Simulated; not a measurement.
# V$_{3}$Ge: a changed input and its effect

System: V$_{3}$Ge (8 atoms in the cell).
Method of run 1: DFT PBE, scalar-relativistic, plane waves, PAW, no spin polarisation.

The structure derives from an entry of the Crystallography Open Database. Text and figures count atoms from 1; the logs count them from 0 in places.

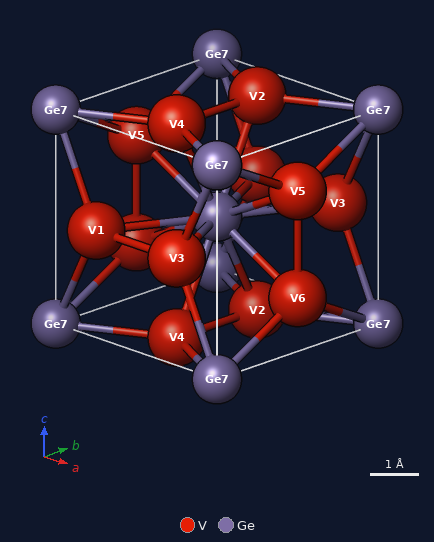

**Figure 1.** The structure as given in the input (ball-and-stick view of the cell of the calculation, seen at an oblique angle; atoms are numbered from 1 in the order of the input). Near neighbours in the crystal (not all of them lie inside the picture): V has 4 Ge at 2.67 Å and 2 V at 2.39 Å; Ge has 12 V at 2.67 Å.

### Input file, run 1
```yaml
crystal:
  lattice:
    - [4.775, 0.0, 0.0]
    - [0.0, 4.775, 0.0]
    - [0.0, 0.0, 4.775]
  atoms:
    - { symbol: V, position: [0.25, 0.0, 0.5] }
    - { symbol: V, position: [0.5, 0.75, 0.0] }
    - { symbol: V, position: [0.75, 0.0, 0.5] }
    - { symbol: V, position: [0.5, 0.25, 0.0] }
    - { symbol: V, position: [0.0, 0.5, 0.75] }
    - { symbol: V, position: [0.0, 0.5, 0.25] }
    - { symbol: Ge, position: [0.0, 0.0, 0.0] }
    - { symbol: Ge, position: [0.5, 0.5, 0.5] }
basis:
  ecutwfc: 420
kpoints:
  mp_grid: { grid: [8, 8, 8] }
hamiltonian:
  xc: pbe
scf:
  occupations: { method: gaussian, width: 0.1 }
output:
  forces: true
  stress: true
  eigenvalues: true
relax:
  adjacent_minimum: "off"
  f_tol: 0.005
  max_steps: 80
  cell: { stress_tol: 0.05 }
```

Launched with:
```bash
dft run input.yaml --threads 2 --pin off --max-ram 5120MiB --backend cpu --events-out ev --progress --plain --runs-dir out
```

Hardware: 2 threads of Arm Neoverse V1, 24 GiB of memory available, shared host.

### Output, shortened to warnings, some set-up lines, iterations and results (run 1)
```
Basis set: ecut = 420 eV, 2103 PW (Γ), exchange–correlation on 64×64×64 points (8 copies of the dense FFT grid, shifted against one another)
Symmetry: 48 space group operations
k-points: 35 of 512
Initial density: superposition of atomic densities (neutral atoms: chi_scale 0, normalization atom), corrected by the library's trained network
[...]
SCF iter   1: F=—  HF=-26067.149068 eV  |F-HF|=—  |Δ(HF+E_count)|=         —  Δρ=5.32e-3  dr2=1.85e-2  ethr=1.77e-3  ⟨swp⟩=4.8  Hψ=7155  notcnv=0
SCF iter   2: F=—  HF=-26067.144078 eV  |F-HF|=—  |Δ(HF+E_count)|=   4.99e-3  Δρ=2.18e-3  dr2=4.13e-3  ethr=1.74e-5  ⟨swp⟩=1.7  Hψ=2777  notcnv=0
SCF iter   3: F=—  HF=-26067.142998 eV  |F-HF|=—  |Δ(HF+E_count)|=   1.08e-3  Δρ=5.10e-4  dr2=2.12e-4  ethr=3.89e-6  ⟨swp⟩=2.0  Hψ=2644  notcnv=0
SCF iter   4: F=—  HF=-26067.142958 eV  |F-HF|=—  |Δ(HF+E_count)|=   4.00e-5  Δρ=1.66e-4  dr2=2.53e-5  ethr=2.00e-7  ⟨swp⟩=2.0  Hψ=3746  notcnv=0
SCF iter   5: F=—  HF=-26067.143725 eV  |F-HF|=—  |Δ(HF+E_count)|=   7.66e-4  Δρ=4.94e-5  dr2=1.97e-6  ethr=2.38e-8  ⟨swp⟩=3.0  Hψ=4052  notcnv=0
[... 22 lines ...]
SCF iter   4: F=—  HF=-26067.147435 eV  |F-HF|=—  |Δ(HF+E_count)|=  2.40e-10  Δρ=4.15e-7  dr2=1.37e-10  ethr=1.00e-12  ⟨swp⟩=2.0  Hψ=3268  notcnv=0
SCF iter   5: F=-26067.147435 eV  HF=-26067.147435 eV  |F-HF|=1.46e-11  |Δ(HF+E_count)|=  5.82e-11  Δρ=1.39e-7  dr2=8.59e-12  ethr=1.00e-12  ⟨swp⟩=2.0  Hψ=2590  notcnv=0
SCF iter   6: F=-26067.147435 eV  HF=-26067.147435 eV  |F-HF|=3.64e-12  |Δ(HF+E_count)|=  7.28e-12  Δρ=5.16e-8  dr2=1.61e-12  ethr=1.00e-12  ⟨swp⟩=2.1  Hψ=5694  notcnv=0
SCF 4 converged in 6 iterations: F = -26067.147435 eV  dr2 = 1.61e-12
relax step   4: F+E_penalty+E_count = -26067.14743498 eV  Δ(F+E_penalty+E_count) = +4.452e-4 eV  max|allowed force component| = 4.987e-17 eV/Å  Δτ_max = 0.0000 Å  P = -0.002 …
basis re-selected at this cell: Δ(F+E_penalty+E_count) = +4.452e-4 eV, ΔP = +0.001 GPa vs the last step (what re-selecting the basis moved, of the pressure what is left beyond the Pulay correction that the steps carried, after the strain that the cell walked since its last selection, with what the …
SCF converged after 6 iterations
Free energy (F): -26067.147435 eV
Harris-Foulkes:  -26067.147435 eV  (|F-HF|=3.64e-12)
Internal energy: -26067.074292 eV  (E = F + TS)
E sigma→0 (E₀):  -26067.110863 eV
Entropy (-TS):   -0.073143 eV (-9.143 meV/atom)
Fermi energy:    16.468290 eV
--- Per-component energies (eV) ---
  E_band       = -950.884621
  E_kinetic    = 2250.026485
  E_local      = -9144.021033  (includes V_loc(G=0)·N_el)
  E_nonlocal   = 568.108044
  E_hartree    = 4162.469178
  E_xc         = -938.063796
  E_vxc        = -1127.478056  (∫ρ·V_xc dr)
  E_paw        = -10721.993065  (= ΣΔE_a)
  E_vpaw       = -1822.460900  (= ΣTr[D̂ρ^β])
  E_aug_tail   = 0.002440  (compensation charges beyond the density's cutoff)
  E_ewald      = -12243.602546
  E_smearing   = -0.073143  (= −TS)
  E_closure    = 0.000000  (closes the sum)
  Σ components = -26067.147435   (vs F -26067.147435, Δ=0.00e0)
--- Forces (eV/Å), atoms counted from 1 ---
  atom   1  V      0.00000000     0.00000000     0.00000000
  atom   2  V      0.00000000     0.00000000    -0.00000000
  atom   3  V     -0.00000000    -0.00000000    -0.00000000
  atom   4  V     -0.00000000     0.00000000     0.00000000
  atom   5  V      0.00000000    -0.00000000    -0.00000000
  atom   6  V     -0.00000000     0.00000000     0.00000000
  atom   7  Ge     0.00000000     0.00000000    -0.00000000
  atom   8  Ge     0.00000000    -0.00000000     0.00000000
  max |Σ_I F_I| component: 8.10e-18 eV/Å
--- Stress (GPa, compression-positive) ---
       -0.001508      -0.000000      -0.000000
       -0.000000      -0.001508       0.000000
       -0.000000       0.000000      -0.001508
  P = ⅓ Tr σ = -0.0015 GPa (-0.015 kbar)
--- Relaxed structure (3 steps of the walk, 3 accepted, 1 SCFs on fresh bases) ---
  F+E_penalty+E_count = -26067.14743498 eV   max|allowed force component| = 4.987e-17 eV/Å   (the final SCF, on the basis selected at the relaxed cell)
  cell:  # Å, volume = 108.0318 Å³
    - [4.76267093091617, 3.6111186457260672e-34, -1.9259299443872356e-34]
[...]
```

For run 2 the input was changed thus:
```diff
-  mp_grid: { grid: [8, 8, 8] }
+  mp_grid: { grid: [3, 3, 3] }
+  hubbard: { sites: [{ species: V, l: d, u_eff: 5.0 }], double_counting: fll }
```

How does run 2 compare with run 1?

The total energies belong to different models, so their difference says nothing on which is more stable or more accurate. The volume per atom goes from 13.50 to 13.94 Å³. The SCF takes 27 iterations over all geometry steps against 24. The irreducible k-points go from 35 to 4. On the same kind of shared host run 2 took about 0.2 times as long. The two runs start from different initial densities, which also moves the count.

### Output, shortened to warnings, some set-up lines, iterations and results (run 2)
```
Basis set: ecut = 420 eV, 2103 PW (Γ), exchange–correlation on 64×64×64 points (8 copies of the dense FFT grid, shifted against one another)
Symmetry: 48 space group operations
k-points: 4 of 27
Initial density: superposition of atomic densities (chi_scale 0.1, normalization cell, long waves of neutral atoms under a Hubbard term (reshape's long-wave potential 0.00 eV rms, cloud 2.73 Å wide))
[...]
SCF iter   1: F=—  HF=-26031.766780 eV  |F-HF|=—  |Δ(HF+E_count)|=         —  Δρ=7.56e-2  dr2=5.83e0  ethr=3.10e-3  ⟨swp⟩=5.5  Hψ=823  notcnv=0
SCF iter   2: F=—  HF=-26031.644205 eV  |F-HF|=—  |Δ(HF+E_count)|=   1.23e-1  Δρ=3.80e-2  dr2=1.79e0  ethr=3.10e-3  ⟨swp⟩=2.0  Hψ=440  notcnv=0  defer=16
SCF iter   3: F=—  HF=-26032.065572 eV  |F-HF|=—  |Δ(HF+E_count)|=   4.21e-1  Δρ=1.83e-2  dr2=3.85e-1  ethr=1.69e-3  ⟨swp⟩=2.2  Hψ=346  notcnv=0  defer=16
SCF iter   4: F=—  HF=-26032.262514 eV  |F-HF|=—  |Δ(HF+E_count)|=   1.97e-1  Δρ=7.42e-3  dr2=1.70e-2  ethr=3.63e-4  ⟨swp⟩=2.5  Hψ=444  notcnv=0  defer=18
SCF iter   5: F=—  HF=-26032.343434 eV  |F-HF|=—  |Δ(HF+E_count)|=   8.09e-2  Δρ=4.60e-3  dr2=9.57e-3  ethr=1.60e-5  ⟨swp⟩=2.5  Hψ=461  notcnv=0  defer=18
[... 25 lines ...]
SCF iter   4: F=—  HF=-26032.385694 eV  |F-HF|=—  |Δ(HF+E_count)|=   2.75e-7  Δρ=1.79e-6  dr2=2.10e-9  ethr=5.51e-11  ⟨swp⟩=2.0  Hψ=444  notcnv=0
SCF iter   5: F=—  HF=-26032.385694 eV  |F-HF|=—  |Δ(HF+E_count)|=  9.75e-10  Δρ=5.06e-7  dr2=1.32e-10  ethr=1.99e-12  ⟨swp⟩=2.2  Hψ=425  notcnv=0
SCF iter   6: F=-26032.385694 eV  HF=-26032.385694 eV  |F-HF|=1.82e-11  |Δ(HF+E_count)|=  2.91e-11  Δρ=2.10e-7  dr2=3.09e-11  ethr=1.00e-12  ⟨swp⟩=4.2  Hψ=828  notcnv=0
SCF 4 converged in 6 iterations: F = -26032.385694 eV  dr2 = 3.09e-11
relax step   4: F+E_penalty+E_count = -26032.38569384 eV  Δ(F+E_penalty+E_count) = -1.169e-3 eV  max|allowed force component| = 4.452e-17 eV/Å  Δτ_max = 0.0000 Å  P = -0.009 …
basis re-selected at this cell: Δ(F+E_penalty+E_count) = -1.169e-3 eV, ΔP = -0.002 GPa vs the last step (what re-selecting the basis moved, of the pressure what is left beyond the Pulay correction that the steps carried, after the strain that the cell walked since its last selection, with what the …
SCF converged after 6 iterations
Free energy (F): -26032.385694 eV
Harris-Foulkes:  -26032.385694 eV  (|F-HF|=1.82e-11)
Internal energy: -26032.348440 eV  (E = F + TS)
E sigma→0 (E₀):  -26032.367067 eV
Entropy (-TS):   -0.037254 eV (-4.657 meV/atom)
Fermi energy:    16.149365 eV
--- Per-component energies (eV) ---
  E_band       = -1007.482558
  E_kinetic    = 2243.561985
  E_local      = -9329.819430  (includes V_loc(G=0)·N_el)
  E_nonlocal   = 565.252237
  E_hartree    = 4224.288272
  E_xc         = -936.512165
  E_vxc        = -1125.223479  (∫ρ·V_xc dr)
  E_hubbard    = 33.334441  (on-site DFT+U / exact-exchange correction)
  E_vhub       = 6.801593  (the Hubbard potential's part of the band-sum identity)
  E_paw        = -10718.632278  (= ΣΔE_a)
  E_vpaw       = -1816.634399  (= ΣTr[D̂ρ^β])
  E_aug_tail   = 0.002336  (compensation charges beyond the density's cutoff)
  E_ewald      = -12113.823838
  E_smearing   = -0.037254  (= −TS)
  E_closure    = 0.000000  (closes the sum)
  Σ components = -26032.385694   (vs F -26032.385694, Δ=0.00e0)
--- Forces (eV/Å), atoms counted from 1 ---
  atom   1  V      0.00000000    -0.00000000    -0.00000000
  atom   2  V      0.00000000    -0.00000000    -0.00000000
  atom   3  V     -0.00000000     0.00000000     0.00000000
  atom   4  V     -0.00000000     0.00000000     0.00000000
  atom   5  V     -0.00000000     0.00000000     0.00000000
  atom   6  V      0.00000000    -0.00000000     0.00000000
  atom   7  Ge     0.00000000    -0.00000000     0.00000000
  atom   8  Ge     0.00000000    -0.00000000     0.00000000
  max |Σ_I F_I| component: 9.25e-18 eV/Å
--- Stress (GPa, compression-positive) ---
       -0.008510      -0.000000      -0.000000
       -0.000000      -0.008510       0.000000
       -0.000000       0.000000      -0.008510
[...]
```

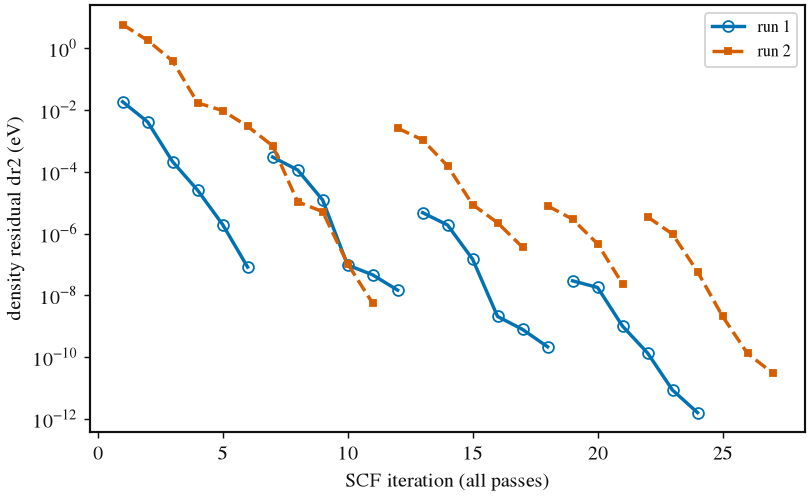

**Figure 2.** Convergence of the two runs: density residual dr2 against the SCF iteration. A break in a curve parts two SCF passes. Run 1 takes 24 iterations in all, and run 2 takes 27.

### The two runs side by side

| quantity | run 1 | run 2 |
| --- | --- | --- |
| outcome | converged | converged |
| free energy per atom (eV) | −3258.3934 | −3254.0482 |
| energy per atom, smearing taken to zero (eV) | −3258.3889 | −3254.0459 |
| gap on the mesh (eV) | 0.00 | 0.00 |
| pressure (GPa) | 0.00 | −0.01 |
| volume per atom (Å³) | 13.50 | 13.94 |
| largest force (eV/Å) | 0.000 | 0.000 |
| SCF iterations | 24 | 27 |
| irreducible k-points | 35 | 4 |
| wall time (shared host) | 32 s | 6.5 s |

For both runs: The run has no spin polarisation, so a magnetic state may lie lower. For run 2: These settings are looser than, or depart from, a standard set-up, so the numbers are not reference values for this system.
